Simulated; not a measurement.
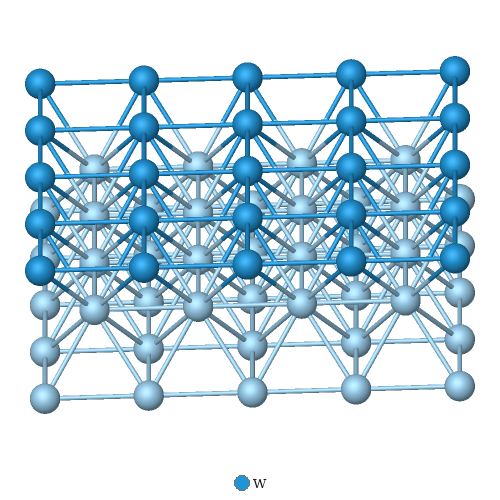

The system is Ga on a W(100) slab cut from the Fm-3m phase, its upper half relaxed before the scan (12 atoms of substrate and one adsorbate in a 2 × 2 cell); the picture shows it without the atoms that are moved over the map. 
- Ga is moved over the surface cell; relaxed at each place: the height of the adsorbate's atoms; substrate rigid; the origin of the map has the adsorbate above W9.
- Places are given modulo a cell vector. The map is drawn in real space over the plane of the surface.
- Grid: 6 × 6 points; 10 points were computed and 26 follow by symmetry.
- Places are given in fractions of the 1 × 1 surface cell.
- Energies are in eV, from the lowest grid point.
- Method: DFT PBE, scalar-relativistic, plane waves, PAW. Settings: cutoff 420 eV, k-mesh 5×5×1, gaussian smearing 0.1 eV, no spin polarisation.

Range: position of Ga13 along the first surface vector from 0.000 to 0.833; position of Ga13 along the second surface vector from 0.000 to 0.833.

### Predict the map.

The lowest grid point is at a fourfold hollow over a second-layer W atom, (3/6, 3/6) of the cell vectors. No other kind of well shows on this grid. The highest grid point, the top site over a surface W atom, (0/6, 0/6) of the cell vectors, lies 1.02 eV above the lowest. On the interpolated surface the easiest way out of the lowest well to its copy in the next cell or period passes a barrier of about 0.73 eV. At the lowest point the adsorbate has 4 W at 2.66 Å as nearest neighbours, at the highest 1 W at 2.57 Å. Its relaxed height above the top atom is 1.73 Å at the lowest and 2.57 Å at the highest point.

| second ↓, first → | 0/6 | 1/6 | 2/6 | 3/6 | 4/6 | 5/6 |
| --- | --- | --- | --- | --- | --- | --- |
| 5/6 | 0.99 | 0.96 | 0.81 | 0.64 | 0.81 | 0.96 |
| 4/6 | 0.87 | 0.81 | 0.58 | 0.33 | 0.58 | 0.81 |
| 3/6 | 0.73 | 0.64 | 0.33 | 0.00 | 0.33 | 0.64 |
| 2/6 | 0.87 | 0.81 | 0.58 | 0.33 | 0.58 | 0.81 |
| 1/6 | 0.99 | 0.96 | 0.81 | 0.64 | 0.81 | 0.96 |
| 0/6 | 1.02 | 0.99 | 0.87 | 0.73 | 0.87 | 0.99 |

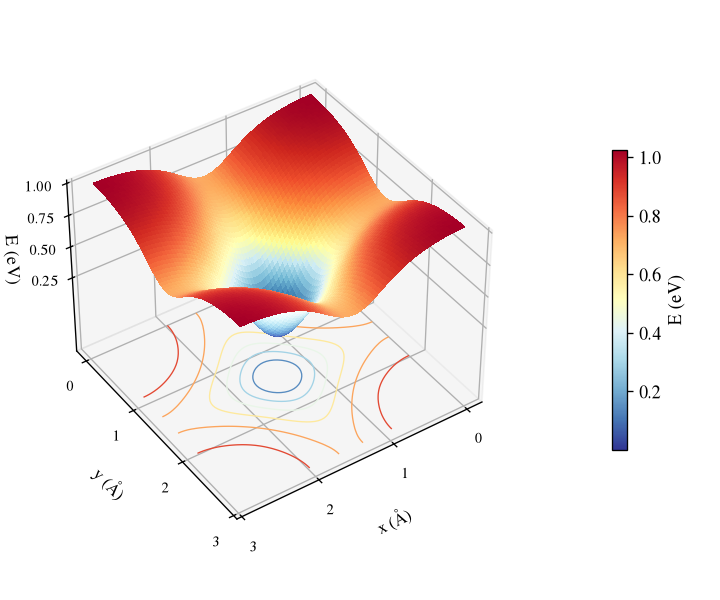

Drawn: a relief with its contours projected below, the highest walls cut off. Between grid points the surface is interpolated.

Each point was launched as `dft run input.yaml --threads 4 --pin off --max-ram 12288MiB --backend cpu --events-out ev --progress --plain --runs-dir out`. Time for the 10 points that were run: 15 min on 4 threads of Arm Neoverse N1 (shared host).

PAW datasets: the set soft_1.
